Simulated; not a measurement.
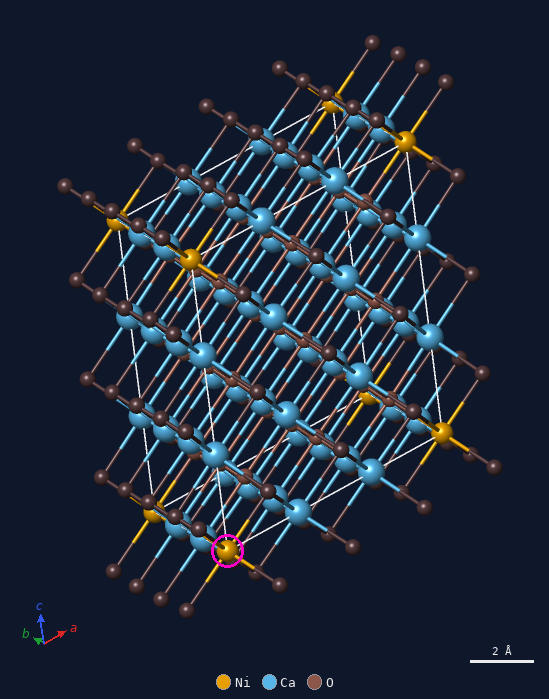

We look at a ball-and-stick model of the crystal slightly off an axis. Thin lines show the simulation cell, with boundary atoms drawn in all their periodic places. Bonded atoms from the next cells complete the picture, in fainter colours.

Edges and angles: a = 10.20 Å, b = 10.20 Å, c = 10.20 Å, α = 60.00°, β = 60.00°, γ = 60.00°.

Bonds shown: Ca–O up to 3.02 Å, Ni–O up to 2.47 Å (cut-off distances).

The composition is Ca₂₆NiO₂₇.

Question: To which lattice type does it belong?

Answer: Face-centred cubic.

Question: What is the environment of the ringed atom?

Answer: It is the only nickel atom in the cell, bonded to six O in an octahedral arrangement at about 2.3 Å.

Question: To which atoms is each Ca bonded?

Answer: Six O in an octahedral arrangement at about 2.4 to 2.5 Å.

Question: Does the bonding give isolated units, chains, sheets or a framework?

Answer: With all bonds counted the structure is a three-dimensional framework. Leaving out the bonds to Ca, what remains is separate NiO6 groups.

Question: Coordination numbers?

Answer: By the bonds in the drawing, the coordination numbers are O 6.

It goes back to a structure listed in the Materials Project, repeated into a supercell with a point defect put in. The atoms were relaxed in a fixed cell with DFT, PBE, plane-wave PAW, scalar-relativistic.

Time and hardware: the run behind this (54 atoms in its input) took 3 min (wall time) on 4 threads of AMD EPYC 7R43 (Zen 3). Launch command: `dft run input.yaml --threads 4 --pin off --max-ram 8192MiB --backend cpu --events-out ev --progress --plain --runs-dir out`. The host was shared, so the time is rough. The program was a development build.
